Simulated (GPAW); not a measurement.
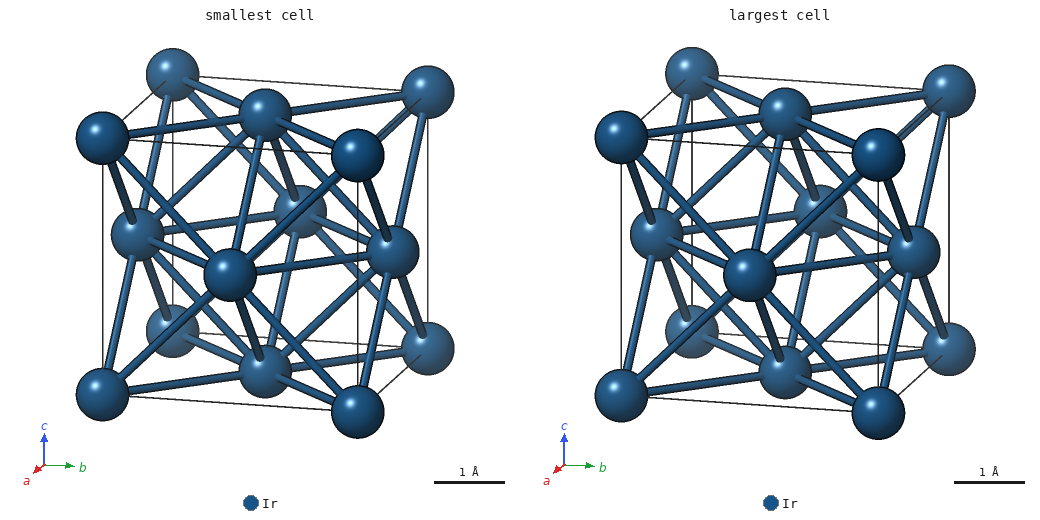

Ir, face-centred cubic (Cu type), space group Fm-3m (No. 225), relaxed (cell and atoms, zero pressure) with five choices of dispersion term on top of PBEsol; the smallest and the largest of the relaxed conventional cells are drawn to one scale (sticks follow a distance rule). The start was a measured structure from the Crystallography Open Database.

Alike in all runs: GPAW 26.7.0; functional PBEsol; potentials PAW data sets generated in the run's folder for this functional; cutoff 600 eV; k mesh 12 × 12 × 12 on the run's cell of 1 atom; occupations fermi-dirac, width 0.05 eV; no spin polarisation; no spin-orbit coupling. All runs are metallic.

| level | volume (Å³/atom) | a (Å) |
| --- | --- | --- |
| D3(BJ)-ATM | 13.78 | 3.806 |
| none | 13.99 | 3.825 |
| D3 | 13.70 | 3.798 |
| D3(BJ) | ? | ? |
| D4 | 13.80 | 3.807 |

Fill in the row of D3(BJ).

Answer. Volume 13.70 Å³/atom; a 3.798 Å. That is level with D3 in volume.

Order the levels by the relaxed volume, smallest first.

Answer. D3 and D3(BJ) (13.70 Å³/atom), D3(BJ)-ATM (13.78 Å³/atom), D4 (13.80 Å³/atom), none (13.99 Å³/atom). Rows within a few tenths of a per cent can't be told apart.

The deposited cell has 14.06 Å³/atom. Which level comes closest?

Answer. none, off by −0.5 %; the range runs from −2.6 to −0.5 %. The runs are static, without thermal expansion or zero-point motion.

Caveat: later steps reuse the first step's grids; pairwise dispersion terms can overbind metals strongly; spin-orbit coupling is left out, which matters for Ir, if less for volumes and forces than for levels.

Cost: 5 timed runs behind this took 27 to 33 s of wall time each (median 30 s), on one thread of Arm Neoverse V1. Of these: PBEsol cell relaxation, 27 s; PBEsol+D3(BJ) cell relaxation, 30 s; PBEsol+D3 cell relaxation, 30 s; PBEsol+D4 cell relaxation, 33 s. Each time covers all that its run computed. The hosts were shared, so the times are rough.
